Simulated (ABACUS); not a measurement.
**Run report: BN, geometry relaxation (part 2 of 2)**

Continued. System: BN (F-43m, 2 atoms in the cell). Method: Kohn-Sham DFT of a periodic cell, LDA-PW92, GBRV ultrasoft 1.5 LDA, no spin polarisation (ABACUS 3.10.1); cutoff 544.23 eV, 10×10×10 k-mesh, fermi-dirac of 0.05 eV. The structure derives from a Materials Project entry.

Geometry of the input (Å; fractional positions):
```
0.0000  1.8130  1.8130
1.8130  0.0000  1.8130
1.8130  1.8130  0.0000
N  0.2500  0.2500  0.2500
B  0.0000  0.0000  0.0000
```

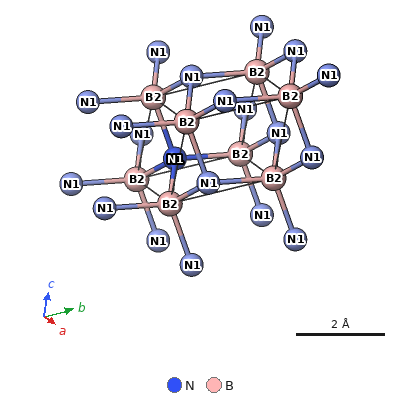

**Figure 1.** The geometry at step 1 of the log (ball-and-stick view of the cell of the calculation, seen slightly off an axis; neighbours outside the cell are drawn fainter; atoms are numbered from 1 in the order of the input).

What the program printed, continued:
```
      30 -0.20000000  0.40000000  0.40000000  0.0120      46
[... 17 further k points ...]

                               nkstot now = 47
[... K-POINTS DIRECT COORDINATES: 47 rows ...]

           k-point number in this process = 12
       minimum distributed K point number = 11
[... stars of the k points ...]

[... K-POINTS CARTESIAN COORDINATES: 12 rows ...]

[... K-POINTS DIRECT COORDINATES: 12 rows ...]

 SETUP PLANE WAVES FOR WAVE FUNCTIONS
     energy cutoff for wavefunc (unit:Ry) = 40
              fft grid for wave functions = [ 20, 20, 20 ]
                    number of plane waves = 459
                         number of sticks = 85

 PARALLEL PW FOR WAVE FUNCTIONS
     PROC   COLUMNS(POT)             PW
        1             85            459
 --------------- sum -------------------
        1             85            459

 SETUP NONLOCAL PSEUDOPOTENTIALS IN PLANE WAVE BASIS
 N non-local projectors:
 projector 1 L=0
 projector 2 L=0
 projector 3 L=1
 projector 4 L=1
 B non-local projectors:
 projector 1 L=0
 projector 2 L=0
 projector 3 L=1
 projector 4 L=1
      TOTAL NUMBER OF NONLOCAL PROJECTORS = 16

 Init Non-Local PseudoPotential table :
 Init Non-Local-Pseudopotential done.

                                     npwx = 338

 Make real space PAO into reciprocal space.
       max mesh points in Pseudopotential = 655
     dq(describe PAO in reciprocal space) = 0.01
                                    max q = 763

 number of pseudo atomic orbitals for N is 2
WARNING: norm of atomic wavefunction # 2 of atomic type N is 0.999999, renormalized

 number of pseudo atomic orbitals for B is 2
WARNING: norm of atomic wavefunction # 1 of atomic type B is 0.999999, renormalized
WARNING: norm of atomic wavefunction # 2 of atomic type B is 0.999884, renormalized

 -------------------------------------------
 SELF-CONSISTENT
 -------------------------------------------
                                 init_chg = atomic

 PW ALGORITHM --------------- ION=   1  ELEC=   1--------------------------------

 Density error is 0.231705456322
                          Error Threshold = 0.01
----------------------------------------------------------
     Energy           Rydberg                 eV
----------------------------------------------------------
 E_KohnSham     -26.6821719456       -363.0295734762
 E_Harris       -25.5777851495       -348.0036202532
 E_Fermi        1.0061723555         13.6896772047
----------------------------------------------------------

 PW ALGORITHM --------------- ION=   1  ELEC=   2--------------------------------

 Density error is 0.0630812877255
                          Error Threshold = 0.00289631820402
----------------------------------------------------------
     Energy           Rydberg                 eV
----------------------------------------------------------
 E_KohnSham     -26.7309556034       -363.6933091918
 E_Harris       -27.2477482449       -370.7246338005
 E_Fermi        0.9422166843         12.8195156570
----------------------------------------------------------

 PW ALGORITHM --------------- ION=   1  ELEC=   3--------------------------------

 Density error is 0.00180025281697
                          Error Threshold = 0.000788516096569
----------------------------------------------------------
     Energy           Rydberg                 eV
----------------------------------------------------------
 E_KohnSham     -26.7442317414       -363.8739403152
 E_Harris       -26.6451775092       -362.5262383459
 E_Fermi        0.9220575238         12.5452362076
----------------------------------------------------------

 PW ALGORITHM --------------- ION=   1  ELEC=   4--------------------------------

 Density error is 1.94233335052e-05
                          Error Threshold = 2.25031602121e-05
----------------------------------------------------------
     Energy           Rydberg                 eV
----------------------------------------------------------
 E_KohnSham     -26.7445002348       -363.8775933553
 E_Harris       -26.7391778524       -363.8051786277
 E_Fermi        0.9307872080         12.6640096542
----------------------------------------------------------

 PW ALGORITHM --------------- ION=   1  ELEC=   5--------------------------------

 Density error is 6.17827322164e-07
                          Error Threshold = 2.42791668815e-07
----------------------------------------------------------
     Energy           Rydberg                 eV
----------------------------------------------------------
 E_KohnSham     -26.7445063931       -363.8776771434
 E_Harris       -26.7455015944       -363.8912175523
 E_Fermi        0.9307894030         12.6640395192
----------------------------------------------------------

 PW ALGORITHM --------------- ION=   1  ELEC=   6--------------------------------

 Density error is 6.75085147263e-09
                          Error Threshold = 7.72284152704e-09
----------------------------------------------------------
     Energy           Rydberg                 eV
----------------------------------------------------------
 E_KohnSham     -26.7445065061       -363.8776786806
 E_KS(sigma->0) -26.7445065061       -363.8776786806
 E_Harris       -26.7445562335       -363.8783552571
 E_band         1.9980830489         27.1853145427
 E_one_elec     4.8521410991         66.0167664481
 E_Hartree      3.5262798849         47.9774991770
 E_xc           -8.5391066565        -116.1805063587
 E_Ewald        -26.5838208335       -361.6914379470
 E_entropy(-TS) -0.0000000000        -0.0000000000
 E_descf        0.0000000000         0.0000000000
 E_exx          0.0000000000         0.0000000000
 E_Fermi        0.9308114554         12.6643395572
----------------------------------------------------------

 charge density convergence is achieved
 final etot is -363.87767868 eV
 EFERMI = 12.664339557 eV

 STATE ENERGY(eV) AND OCCUPATIONS    NSPIN == 1
 1/12 kpoint (Cartesian) = 0.0000 0.0000 0.0000 (331 pws)
       1       -9.02247     0.00200000
       2        11.3613     0.00200000
       3        11.3613     0.00200000
       4        11.3613     0.00200000
       5        20.1941    7.91855e-69
       6        20.1941    7.91855e-69
       7        20.1941    7.91855e-69
       8        22.2643    8.25489e-87

 2/12 kpoint (Cartesian) = 0.027918 0.027918 0.027918 (332 pws)
       1       -8.77333      0.0160000
       2        10.0773      0.0160000
       3        11.0975      0.0160000
       4        11.0975      0.0160000
       5        20.5476    5.38586e-71
       6        20.5902    2.29403e-71
       7        20.5902    2.29403e-71
       8        22.9877        0.00000

 3/12 kpoint (Cartesian) = 0.055835 0.055835 0.055835 (320 pws)
       1       -8.03831      0.0160000
       2        7.32024      0.0160000
       3        10.5072      0.0160000
       4        10.5072      0.0160000
       5        21.0586    1.96037e-75
       6        21.4048    1.92877e-78
       7        21.4048    1.92877e-78
       8        24.5206        0.00000

 4/12 kpoint (Cartesian) = 0.083753 0.083753 0.083753 (338 pws)
       1       -6.87012      0.0160000
       2        4.30055      0.0160000
       3        9.91229      0.0160000
       4        9.91229      0.0160000
       5        21.5140    2.17364e-79
       6        21.9735    2.21502e-83
       7        21.9735    2.21502e-83
       8        25.7742        0.00000

 5/12 kpoint (Cartesian) = 0.11167 0.11167 0.11167 (332 pws)
       1       -5.45744      0.0160000
       2        1.66536      0.0160000
       3        9.50403      0.0160000
       4        9.50403      0.0160000
       5        21.8364    3.44274e-82
       6        22.1077    1.51366e-84
       7        22.1077    1.51366e-84
       8        26.4559        0.00000

 6/12 kpoint (Cartesian) = 0.13959 0.13959 0.13959 (332 pws)
       1       -4.60861     0.00800000
       2       0.393738     0.00800000
       3        9.36125     0.00800000
       4        9.36125     0.00800000
       5        21.9502    1.76719e-83
       6        22.0951    9.74004e-85
       7        22.0951    9.74004e-85
       8        26.6670        0.00000

[... levels at 6 further k points ...]

------------------------------------------------------------------------------------------
 TOTAL-FORCE (eV/Angstrom)
------------------------------------------------------------------------------------------
                        N1         0.0000000000         0.0000000000         0.0000000000
                        B1         0.0000000000         0.0000000000         0.0000000000
------------------------------------------------------------------------------------------

----------------------------------------------------------------
 TOTAL-STRESS (KBAR)
----------------------------------------------------------------
         3.0541839408        -0.0000000000         0.0000000000
         0.0000000000         3.0541839408         0.0000000000
        -0.0000000000        -0.0000000000         3.0541839408
----------------------------------------------------------------
 TOTAL-PRESSURE: 3.054184 KBAR

 --------------------------------------------
 !FINAL_ETOT_IS -363.8776786806265591 eV
 --------------------------------------------
```

Standard output:
```
ABACUS v3.10.1

               Atomic-orbital Based Ab-initio Computation at UStc

 dft_functional readin is: LDA_X+LDA_C_PW
 dft_functional in pseudopot file is: PZ
 Please make sure this is what you need
 dft_functional readin is: LDA_X+LDA_C_PW
 dft_functional in pseudopot file is: PZ
 Please make sure this is what you need
 UNIFORM GRID DIM        : 20 * 20 * 20
 UNIFORM GRID DIM(BIG)   : 27 * 27 * 27
 UNIFORM GRID DIM(DENSE) : 27 * 27 * 27
func,idLDA_X 1
func,idLDA_C_PW 12
 ---------------------------------------------------------
 Self-consistent calculations for electrons
 ---------------------------------------------------------
 SPIN    KPOINTS         PROCESSORS  THREADS
 1       47              4           4
 ---------------------------------------------------------
 Use plane wave basis
 ---------------------------------------------------------
 ELEMENT NATOM       XC
 N       1
 B       1
 ---------------------------------------------------------
 Initial plane wave basis and FFT box
 ---------------------------------------------------------
 -------------------------------------------
 SELF-CONSISTENT :
 -------------------------------------------
 START CHARGE      : atomic
 ITER       ETOT/eV          EDIFF/eV         DRHO
 DA1     -3.63029573e+02   0.00000000e+00   2.3171e-01
 DA2     -3.63693309e+02  -6.63735716e-01   6.3081e-02
 DA3     -3.63873940e+02  -1.80631123e-01   1.8003e-03
 DA4     -3.63877593e+02  -3.65304013e-03   1.9423e-05
 DA5     -3.63877677e+02  -8.37881004e-05   6.1783e-07
 DA6     -3.63877679e+02  -1.53724737e-06   6.7509e-09
----------------------------------------------------------------
 TOTAL-STRESS (KBAR)
----------------------------------------------------------------
         3.0541839408        -0.0000000000         0.0000000000
         0.0000000000         3.0541839408         0.0000000000
        -0.0000000000        -0.0000000000         3.0541839408
----------------------------------------------------------------
 TOTAL-PRESSURE: 3.054184 KBAR
```

Trajectory as extended XYZ (Å, eV, eV/Å), 3 frames, from step=0 to step=2:
```
2
Lattice="0.0000 1.8130 1.8130 1.8130 0.0000 1.8130 1.8130 1.8130 0.0000" Properties=species:S:1:pos:R:3:forces:R:3 step=0 energy=-363.85986 pressure_GPa=-13.51
N     0.9065    0.9065    0.9065    0.0000   0.0000   0.0000
B     0.0000    0.0000    0.0000    0.0000   0.0000   0.0000
2
Lattice="0.0000 1.8065 1.8065 1.8065 0.0000 1.8065 1.8065 1.8065 0.0000" Properties=species:S:1:pos:R:3:forces:R:3 step=1 energy=-363.86899 pressure_GPa=-9.65
N     0.9033    0.9033    0.9033    0.0000   0.0000   0.0000
B     0.0000    0.0000    0.0000    0.0000   0.0000   0.0000
2
Lattice="-0.0000 1.7910 1.7910 1.7910 0.0000 1.7910 1.7910 1.7910 -0.0000" Properties=species:S:1:pos:R:3:forces:R:3 step=2 energy=-363.87768 pressure_GPa=0.31
N     0.8955    0.8955    0.8955    0.0000   0.0000   0.0000
B     0.0000    0.0000    0.0000    0.0000   0.0000   0.0000
```

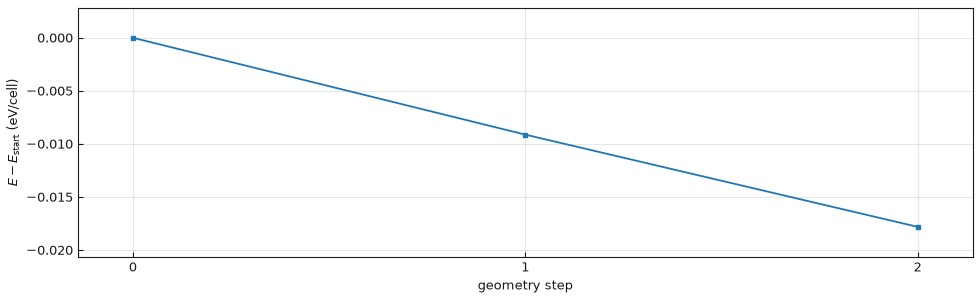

**Figure 2.** Progress of the relaxation, step by step (steps are counted from 0).

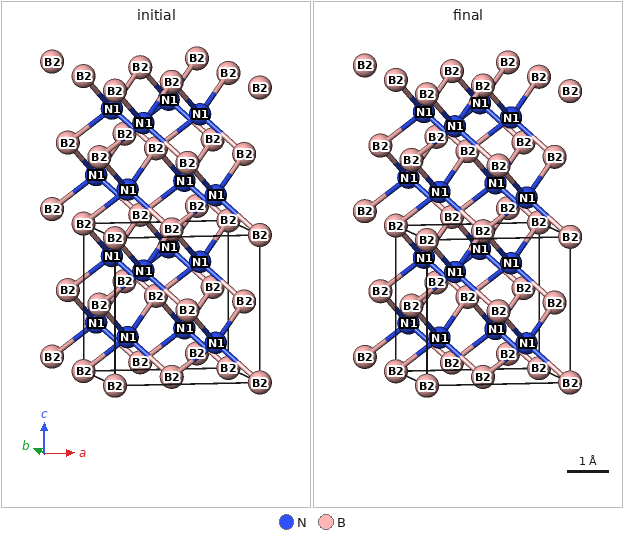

**Figure 3.** Before (left) and after (right) the relaxation, at one scale (ball-and-stick view of the cell 4 times as large as that of the calculation, set on its symmetry axes, repeated 1 × 2 × 2, seen at an oblique angle). The energy falls by 17.8 meV per cell of the calculation in 2 geometry steps. All forces vanish by symmetry, so only the cell relaxes. The pressure goes from −13.51 to 0.31 GPa. The atoms keep their places relative to the cell (all moves are under 0.005 Å). The drawn cell changes as follows: a = b = c 3.626 → 3.582 Å (−1.2 %); the volume changes by −3.6 %. Distances before and after: N1–B2 1.570 → 1.551 Å. The space group stays F-43m (No. 216). (Atoms are counted from 1 in the order of the input.)
